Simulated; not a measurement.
**Geometry relaxation, with input and output: RbBr**

System: RbBr (2 atoms in the cell).
Method: DFT PBE, scalar-relativistic, plane waves, PAW, no spin polarisation.

The structure derives from a Materials Project entry. Figures and captions count atoms from 1; the log counts them from 0 in places.

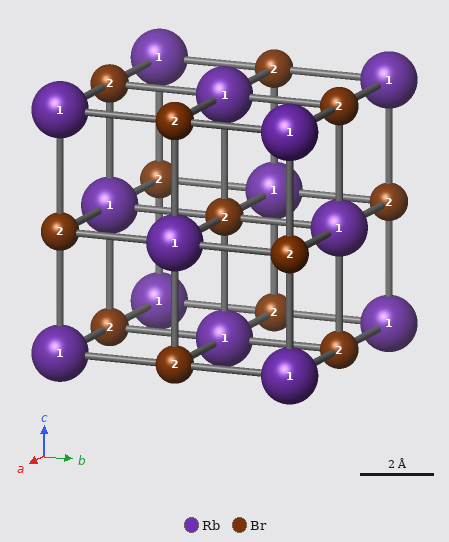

**Figure 1.** The input geometry (ball-and-stick view of the cell 4 times as large as that of the calculation, set on its symmetry axes, seen slightly off an axis; atoms are numbered from 1 in the order of the input).

The input
```yaml
crystal:
  lattice:
    - [0.0, 3.4559503595, 3.4559503595]
    - [3.4559503595, 0.0, 3.4559503595]
    - [3.4559503595, 3.4559503595, 0.0]
  atoms:
    - { symbol: Rb, position: [0.0, 0.0, 0.0] }
    - { symbol: Br, position: [0.5, 0.5, 0.5] }
basis:
  ecutwfc: 420
kpoints:
  mp_grid: { grid: [6, 6, 6] }
hamiltonian:
  xc: pbe
scf:
  occupations: { method: gaussian, width: 0.02 }
output:
  forces: true
  stress: true
  eigenvalues: true
  write_density: true
  write_potential: true
  elf: true
  volumetric_format: npy
relax:
  adjacent_minimum: "off"
  f_tol: 0.005
  max_steps: 80
  cell: { stress_tol: 0.05 }
```

Run as:
```bash
dft run input.yaml --threads 4 --pin off --max-ram 6144MiB --backend cpu --events-out ev --progress --plain --runs-dir out
```

The program's output
```
Engine: dft, aarch64-unknown-linux-gnu
Pseudopotentials: kind: paw
Pseudopotential: Rb, paw, valence charge 9, recommended cutoff 420 eV (normal), Rb.paw
Pseudopotential: Br, paw, valence charge 7, recommended cutoff 420 eV (normal), Br.paw
Functional definition: PBE
  parameter kappa = 0.804
  parameter beta = 0.06672455060314922
  exchange = pbe_x(kappa = kappa, mu = beta*pi^2/3)
  correlation = pbe_c(beta = beta)
Crystal: 2 atoms, lattice volume = 82.553 Å³
Basis set: ecut = 420 eV, 1639 PW (Γ), exchange–correlation on 72×72×72 points (8 copies of the dense FFT grid, shifted against one another)
Bands: 12, of which v1, the nominal top of the filled ones, is band 8 counted from 1 (7 counted from 0)
Symmetry: 48 space group operations
Space group: Fm-3m (ITA 225), of the structure as read, at distance tolerance 4.4e-5 Å
k-points: 16 of 216
Non-local potential: Rb, projectors of the file, l = 0: 3, l = 1: 2, l = 2: 2
Non-local potential: Br, projectors of the file, l = 0: 2, l = 1: 2, l = 2: 2
PAW form: soft (Blöchl's): semilocal exchange-correlation on the pseudo side does not see the compensation charge
PAW one-centre angular grid: Rb, 110 points (default); XC on 64 Gauss nodes
PAW one-centre angular grid: Br, 110 points (default); XC on 64 Gauss nodes
Initial density: superposition of atomic densities (neutral atoms: chi_scale 0, normalization atom), corrected by the library's trained network
Initial wavefunctions: pseudopotential atomic-orbital guess
Functional: x = pbe(κ = 0.804, μ = 0.2195149727645171), c = pbe(β = 0.06672455060314922)
SCF iter   1: F=—  HF=-6054.063374 eV  |F-HF|=—  |Δ(HF+E_count)|=         —  Δρ=2.33e-4  dr2=8.13e-5  ethr=1.77e-3  ⟨swp⟩=8.2  Hψ=1395  notcnv=0
preconditioner: auto → none  [insulator: Δε(μ)=4.294 eV  Ē_g=13.296 eV  σ=0.020 eV  W_gap=1.00  n_scr=14 (ndim 8)  ℏωp=15.3 eV  f_vac=0.084  D(μ)=0.00/eV (n_scr^D=0)  ε∞_Penn≈2.3]
SCF iter   2: F=—  HF=-6054.063572 eV  |F-HF|=—  |Δ(HF+E_count)|=   1.99e-4  Δρ=7.71e-5  dr2=4.14e-6  ethr=5.08e-7  ⟨swp⟩=3.4  Hψ=615  notcnv=0
SCF iter   3: F=—  HF=-6054.063591 eV  |F-HF|=—  |Δ(HF+E_count)|=   1.87e-5  Δρ=2.86e-5  dr2=3.25e-7  ethr=2.59e-8  ⟨swp⟩=2.4  Hψ=301  notcnv=0
iter 4 did not close the SCF: its close was put off for the readings that it lacked (scf_convergence_deferred on its scf_iter line)
SCF iter   4: F=-6054.063594 eV  HF=-6054.063594 eV  |F-HF|=5.42e-8  |Δ(HF+E_count)|=   3.34e-6  Δρ=6.24e-6  dr2=5.69e-8  ethr=2.03e-9  ⟨swp⟩=2.0  Hψ=304  notcnv=0
iter 5 did not close the SCF: its close was put off for the readings that it lacked (scf_convergence_deferred on its scf_iter line)
SCF iter   5: F=-6054.063594 eV  HF=-6054.063594 eV  |F-HF|=4.48e-9  |Δ(HF+E_count)|=   7.54e-8  Δρ=8.46e-7  dr2=3.27e-10  ethr=3.56e-10  ⟨swp⟩=2.0  Hψ=304  notcnv=0
SCF iter   6: F=-6054.063594 eV  HF=-6054.063594 eV  |F-HF|=6.37e-12  |Δ(HF+E_count)|=   5.21e-9  Δρ=9.14e-8  dr2=4.46e-12  ethr=2.04e-12  ⟨swp⟩=5.9  Hψ=1108  notcnv=0
SCF 1 converged in 6 iterations: F = -6054.063594 eV  dr2 = 4.46e-12
  greatest PAW one-centre occupation: 0.973 electrons in one spin orbital (limit 2), on the Rb atom at site 0 (counted from 0), in its partial waves of l = 0
relax step   1: F+E_penalty+E_count = -6054.06359445 eV  Δ(F+E_penalty+E_count) = +0.000e0 eV  max|allowed force component| = 8.579e-30 eV/Å  Δτ_max = 0.0000 Å  P = +0.606 GPa  Ω = 82.553 Å³  (6 SCF iters, accepted)
Crystal: 2 atoms, lattice volume = 84.162 Å³
Initial density: handed on by an earlier stage of this run
Initial wavefunctions: those handed on with the density
iter 1 solved again at ethr=1.54e-6 eV; its pass at ethr=3.10e-3 eV (dr2=2.46e-4 eV) is discarded
SCF iter   1: F=—  HF=-6054.068321 eV  |F-HF|=—  |Δ(HF+E_count)|=         —  Δρ=3.34e-4  dr2=2.71e-4  ethr=1.54e-6  ⟨swp⟩=2.9  Hψ=1594  notcnv=0
preconditioner: auto → none  [insulator: Δε(μ)=4.274 eV  Ē_g=13.262 eV  σ=0.020 eV  W_gap=1.00  n_scr=14 (ndim 8)  ℏωp=15.1 eV  f_vac=0.089  D(μ)=0.00/eV (n_scr^D=0)  ε∞_Penn≈2.3]
SCF iter   2: F=—  HF=-6054.068230 eV  |F-HF|=—  |Δ(HF+E_count)|=   9.09e-5  Δρ=1.67e-4  dr2=2.60e-5  ethr=1.54e-6  ⟨swp⟩=2.2  Hψ=281  notcnv=0
SCF iter   3: F=—  HF=-6054.068238 eV  |F-HF|=—  |Δ(HF+E_count)|=   7.39e-6  Δρ=6.98e-5  dr2=4.40e-6  ethr=1.62e-7  ⟨swp⟩=2.4  Hψ=286  notcnv=0
SCF iter   4: F=-6054.068241 eV  HF=-6054.068241 eV  |F-HF|=1.01e-7  |Δ(HF+E_count)|=   3.11e-6  Δρ=8.32e-6  dr2=9.93e-8  ethr=1.25e-9  ⟨swp⟩=9.1  Hψ=1652  notcnv=0
SCF 2 converged in 4 iterations: F = -6054.068241 eV  dr2 = 9.93e-8
relax step   2: F+E_penalty+E_count = -6054.06824089 eV  Δ(F+E_penalty+E_count) = -4.646e-3 eV  max|allowed force component| = 7.050e-30 eV/Å  Δτ_max = 0.0000 Å  P = +0.334 GPa  Ω = 84.162 Å³  energy of the carried Pulay correction = -4.427e-5 eV  (4 SCF iters, dr2 threshold 2.00e-7 eV, accepted)
Crystal: 2 atoms, lattice volume = 86.224 Å³
Basis set: ecut = 420 eV, 1687 PW (Γ), exchange–correlation on 72×72×72 points (8 copies of the dense FFT grid, shifted against one another)
iter 1 solved again at ethr=2.38e-6 eV; its pass at ethr=3.10e-3 eV (dr2=3.81e-4 eV) is discarded
SCF iter   1: F=—  HF=-6054.070594 eV  |F-HF|=—  |Δ(HF+E_count)|=         —  Δρ=4.22e-4  dr2=4.48e-4  ethr=2.38e-6  ⟨swp⟩=2.6  Hψ=1612  notcnv=0
preconditioner: auto → none  [insulator: Δε(μ)=4.222 eV  Ē_g=13.214 eV  σ=0.020 eV  W_gap=1.00  n_scr=14 (ndim 8)  ℏωp=15.0 eV  f_vac=0.093  D(μ)=0.00/eV (n_scr^D=0)  ε∞_Penn≈2.3]
SCF iter   2: F=—  HF=-6054.070446 eV  |F-HF|=—  |Δ(HF+E_count)|=   1.49e-4  Δρ=2.12e-4  dr2=4.37e-5  ethr=2.38e-6  ⟨swp⟩=2.2  Hψ=286  notcnv=0
SCF iter   3: F=—  HF=-6054.070453 eV  |F-HF|=—  |Δ(HF+E_count)|=   7.36e-6  Δρ=8.85e-5  dr2=7.42e-6  ethr=2.73e-7  ⟨swp⟩=2.2  Hψ=277  notcnv=0
SCF iter   4: F=-6054.070458 eV  HF=-6054.070458 eV  |F-HF|=1.74e-7  |Δ(HF+E_count)|=   5.43e-6  Δρ=1.05e-5  dr2=1.60e-7  ethr=1.25e-9  ⟨swp⟩=9.8  Hψ=1684  notcnv=0
SCF 3 converged in 4 iterations: F = -6054.070458 eV  dr2 = 1.60e-7
relax step   3: F+E_penalty+E_count = -6054.07045849 eV  Δ(F+E_penalty+E_count) = -2.218e-3 eV  max|allowed force component| = 6.114e-30 eV/Å  Δτ_max = 0.0000 Å  P = +0.027 GPa  Ω = 86.224 Å³  energy of the carried Pulay correction = -9.978e-5 eV  (4 SCF iters, dr2 threshold 2.00e-7 eV, accepted)
Initial wavefunctions: pseudopotential atomic-orbital guess (no wavefunctions were taken with the density)
iter 1 solved again at ethr=3.01e-6 eV; its pass at ethr=3.10e-3 eV (dr2=4.81e-4 eV) is discarded
SCF iter   1: F=—  HF=-6054.070541 eV  |F-HF|=—  |Δ(HF+E_count)|=         —  Δρ=1.76e-5  dr2=2.01e-7  ethr=3.01e-6  ⟨swp⟩=3.4  Hψ=1902  notcnv=0
eigensolver tolerance schedule: the retry pair's looser diagonalisation over-reported the residual by 2395.14 of it (diagonalisation noise at an unbounded share of the residual, at the tolerance the schedule requests for it); recorded, not acted on — ethr = c·dr2/N_el stays at c = 1.0e-1
preconditioner: auto → none  [insulator: Δε(μ)=4.196 eV  Ē_g=13.208 eV  σ=0.020 eV  W_gap=1.00  n_scr=14 (ndim 8)  ℏωp=15.0 eV  f_vac=0.092  D(μ)=0.00/eV (n_scr^D=0)  ε∞_Penn≈2.3]
SCF iter   2: F=—  HF=-6054.070547 eV  |F-HF|=—  |Δ(HF+E_count)|=   5.66e-6  Δρ=9.09e-6  dr2=3.12e-8  ethr=1.25e-9  ⟨swp⟩=3.3  Hψ=429  notcnv=0
SCF iter   3: F=—  HF=-6054.070547 eV  |F-HF|=—  |Δ(HF+E_count)|=   1.30e-7  Δρ=3.44e-6  dr2=6.45e-9  ethr=1.95e-10  ⟨swp⟩=2.3  Hψ=268  notcnv=0
SCF iter   4: F=—  HF=-6054.070547 eV  |F-HF|=—  |Δ(HF+E_count)|=   2.72e-8  Δρ=5.08e-7  dr2=1.20e-10  ethr=4.03e-11  ⟨swp⟩=2.0  Hψ=304  notcnv=0
SCF iter   5: F=-6054.070547 eV  HF=-6054.070547 eV  |F-HF|=3.37e-11  |Δ(HF+E_count)|=  4.91e-11  Δρ=1.95e-7  dr2=1.45e-11  ethr=1.00e-12  ⟨swp⟩=7.2  Hψ=992  notcnv=0
SCF 4 converged in 5 iterations: F = -6054.070547 eV  dr2 = 1.45e-11
relax step   4: F+E_penalty+E_count = -6054.07054681 eV  Δ(F+E_penalty+E_count) = -8.832e-5 eV  max|allowed force component| = 3.829e-30 eV/Å  Δτ_max = 0.0000 Å  P = +0.025 GPa  Ω = 86.224 Å³  stress off target by 2.55e-2 GPa  SCF on the basis re-selected at this cell (its energy is not comparable with the rows above)  (5 SCF iters)
```

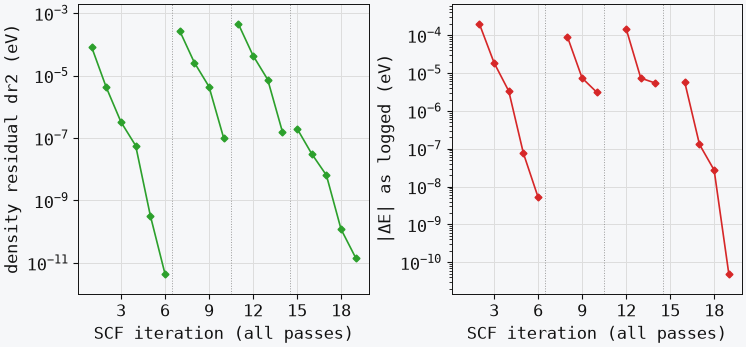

**Figure 2.** Convergence of the self-consistent field: density residual dr2 and size of the energy change against the SCF iteration. The dotted lines part the SCF passes of the relaxation: geometry steps, rejected trials and re-solves on a re-selected basis. The passes take 6, 4, 4 and 5 iterations.

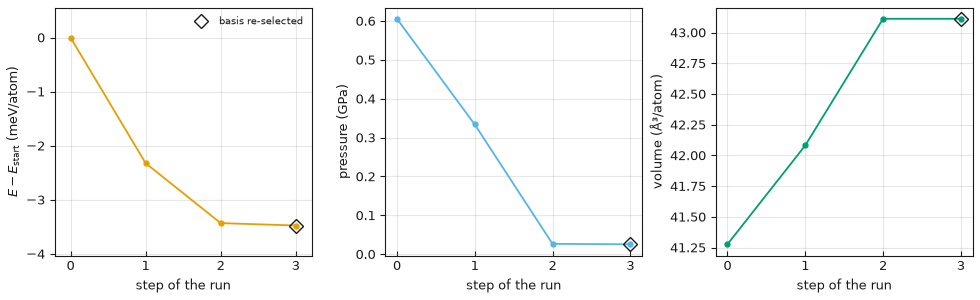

**Figure 3.** Progress of the relaxation, step by step (the first geometry is step 0 here and step 1 in the log).

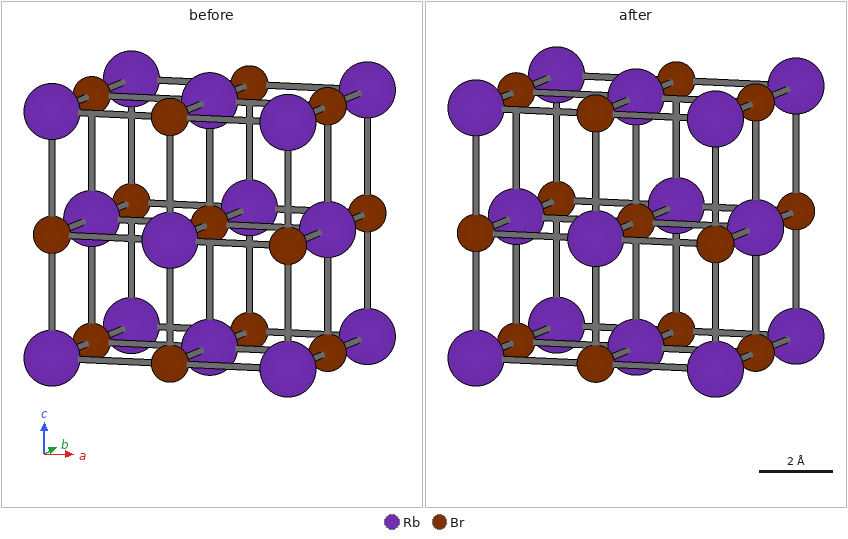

**Figure 4.** Before (left) and after (right) the relaxation, at one scale (ball-and-stick view of the cell 4 times as large as that of the calculation, set on its symmetry axes, seen at an oblique angle). The atoms keep their places relative to the cell (all moves are under 0.005 Å). The volume changes by +4.4 %, with a = b = c 6.912 → 7.013 Å (+1.5 %). Among the contacts that change: Rb1–Br2 3.456 → 3.506 Å. The space group stays Fm-3m (No. 225). Over 2 geometry steps the energy falls by 3.4 meV per atom. All forces vanish by symmetry, so only the cell relaxes. The pressure goes from 0.61 to 0.03 GPa. A last SCF at the same geometry on a re-selected plane-wave basis shifts the energy by next to nothing (0.0 meV per atom). (Atoms are counted from 1 in the order of the input.)

```
basis re-selected at this cell: Δ(F+E_penalty+E_count) = -8.832e-5 eV, ΔP = -0.001 GPa vs the last step (what re-selecting the basis moved, of the pressure what is left beyond the Pulay correction that the steps carried, after the strain that the cell walked since its last selection, with what the two solves' SCF thresholds leave and, on support functions, any second-order correction that the steps lacked; it is no measure of the basis error at this ecutwfc). This SCF's stress stands 2.55e-2 GPa from its target on what of the cell is left free (relax.cell.stress_tol is 5.00e-2 GPa) and its largest allowed force component is 3.83e-30 eV/Å (relax.f_tol is 5.00e-3 eV/Å): within both
SCF converged after 5 iterations
Free energy (F): -6054.070547 eV
Harris-Foulkes:  -6054.070547 eV  (|F-HF|=3.37e-11)
Internal energy: -6054.070547 eV  (E = F + TS)
E sigma→0 (E₀):  -6054.070547 eV
Fermi energy:    2.873661 eV
--- Per-component energies (eV) ---
  E_band       = -115.002699
  E_kinetic    = 326.613666
  E_local      = -826.193680  (includes V_loc(G=0)·N_el)
  E_nonlocal   = 243.234688
  E_hartree    = 215.714318
  E_xc         = -395.996470
  E_vxc        = -241.593891  (∫ρ·V_xc dr)
  E_paw        = -4864.554599  (= ΣΔE_a)
  E_vpaw       = -48.492138  (= ΣTr[D̂ρ^β])
  E_aug_tail   = -0.000001  (compensation charges beyond the density's cutoff)
  E_ewald      = -752.888470
  E_smearing   = -0.000000  (= −TS)
  E_closure    = -0.000000  (closes the sum)
  Σ components = -6054.070547   (vs F -6054.070547, Δ=0.00e0)
--- Forces (eV/Å), atoms counted from 1 ---
  atom   1  Rb    -0.00000000    -0.00000000     0.00000000
  atom   2  Br     0.00000000    -0.00000000     0.00000000
  max |Σ_I F_I| component: 7.07e-30 eV/Å
--- Stress (GPa, compression-positive) ---
        0.025477      -0.000000      -0.000000
       -0.000000       0.025477      -0.000000
       -0.000000      -0.000000       0.025477
  P = ⅓ Tr σ = 0.0255 GPa (0.255 kbar)
--- Band table (eV; the first three rows and the last of 16) ---
  k-point 0: bands = ["-23.7905", "-11.3399", "-7.8584", "-7.8584", "-7.8584", "0.7759", "0.7759", "0.7759", "4.9714", "8.0314", "8.0314", "8.0314"]
  k-point 1: bands = ["-23.7888", "-11.3471", "-7.8602", "-7.8602", "-7.8506", "0.5084", "0.6973", "0.6973", "5.5664", "7.8874", "8.3370", "8.3370"]
  k-point 2: bands = ["-23.7856", "-11.3614", "-7.8636", "-7.8636", "-7.8353", "0.0807", "0.5490", "0.5490", "6.7847", "7.9531", "9.1853", "9.1853"]
  k-point 15: bands = ["-23.7821", "-11.3104", "-7.9755", "-7.9339", "-7.8636", "0.3806", "0.4147", "0.5271", "7.0834", "8.3532", "8.5881", "9.4455"]
--- Relaxed structure (3 steps of the walk, 3 accepted, 1 SCFs on fresh bases) ---
  F+E_penalty+E_count = -6054.07054681 eV   max|allowed force component| = 3.829e-30 eV/Å   (the final SCF, on the basis selected at the relaxed cell)
  cell:  # Å, volume = 86.2237 Å³
    - [-1.2356277179771807e-33, 3.506433418387313, 3.506433418387313]
    - [3.506433418387313, -2.802454618092575e-34, 3.506433418387313]
    - [3.506433418387313, 3.506433418387313, 1.2738430082238982e-35]
  atoms:
    - { symbol: Rb, position: [-6.09524344257332e-36, 5.5147440670442144e-36, 5.514744067096483e-36] }
    - { symbol: Br, position: [0.5, 0.5, 0.5] }
```

Trajectory as extended XYZ (Å, eV, eV/Å), 4 frames, from step=1 to step=4
```
2
Lattice="0.0000 3.4560 3.4560 3.4560 0.0000 3.4560 3.4560 3.4560 0.0000" Properties=species:S:1:pos:R:3:forces:R:3 step=1 energy=-6054.06359 pressure_GPa=0.61
Rb    0.0000    0.0000    0.0000    0.0000   0.0000   0.0000
Br    3.4560    3.4560    3.4560    0.0000   0.0000   0.0000
2
Lattice="0.0000 3.4783 3.4783 3.4783 0.0000 3.4783 3.4783 3.4783 0.0000" Properties=species:S:1:pos:R:3:forces:R:3 step=2 energy=-6054.06824 pressure_GPa=0.33
Rb    0.0000    0.0000    0.0000    0.0000   0.0000   0.0000
Br    3.4783    3.4783    3.4783    0.0000   0.0000   0.0000
2
Lattice="0.0000 3.5064 3.5064 3.5064 0.0000 3.5064 3.5064 3.5064 0.0000" Properties=species:S:1:pos:R:3:forces:R:3 step=3 energy=-6054.07046 pressure_GPa=0.03
Rb    0.0000    0.0000    0.0000    0.0000   0.0000   0.0000
Br    3.5064    3.5064    3.5064    0.0000   0.0000   0.0000
2
Lattice="0.0000 3.5064 3.5064 3.5064 0.0000 3.5064 3.5064 3.5064 0.0000" Properties=species:S:1:pos:R:3:forces:R:3 step=4 energy=-6054.07055 pressure_GPa=0.03
Rb    0.0000    0.0000    0.0000    0.0000   0.0000   0.0000
Br    3.5064    3.5064    3.5064    0.0000   0.0000   0.0000
```

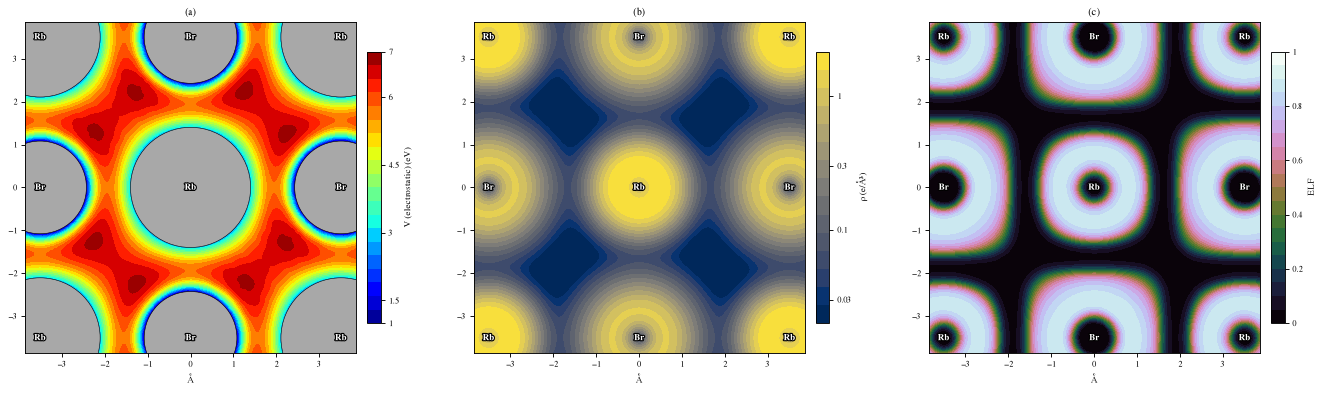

**Figure 5.** (a) electrostatic potential (local pseudopotential plus Hartree) felt by an electron; (b) valence charge density (pseudo); (c) ELF on the (001) plane of the conventional cell. Grey discs, where drawn, cover atomic cores. The plane passes through Rb and Br nuclei. Rb–Br (3.51 Å): ρ at the midpoint is about 0.07 e/Å³; the ELF is about 0.05 at the midpoint, which marks two separate closed shells. Away from the nuclei the density in this plane falls to 0.01 e/Å³ at its lowest. The strong features right at Rb lie inside the PAW spheres (semicore, d or f shells) and say nothing about bonding. Outside the cores the potential energy rises away from the atoms and is highest about 1.9 Å from the nearest atoms; outside the discs it spans about 6 eV, and its zero is arbitrary. The plotted fields are those of the smooth pseudo-waves, so they aren't physical inside the PAW spheres.

Results in brief

| quantity | value |
| --- | --- |
| outcome | converged |
| space group (tolerance 0.01 Å) | Fm-3m (225) |
| electrons treated | 16 |
| free energy | −6054.0705 eV |
| Fermi energy | 2.874 eV |
| gap on the k-point mesh | 4.20 eV |
| pressure | 0.03 GPa |
| final volume | 86.22 Å³ |
| largest force (length of the vector) at the end | under 0.001 eV/Å |
| final cell | a = 4.959 Å, b = 4.959 Å, c = 4.959 Å, α = 60.00°, β = 60.00°, γ = 60.00° |
| hardware | 4 threads of Arm Neoverse V2, 24 GiB of memory available, shared host |
| wall time | 1.5 s (CPU time 4.9 s) |
| peak memory | 0.33 GiB |
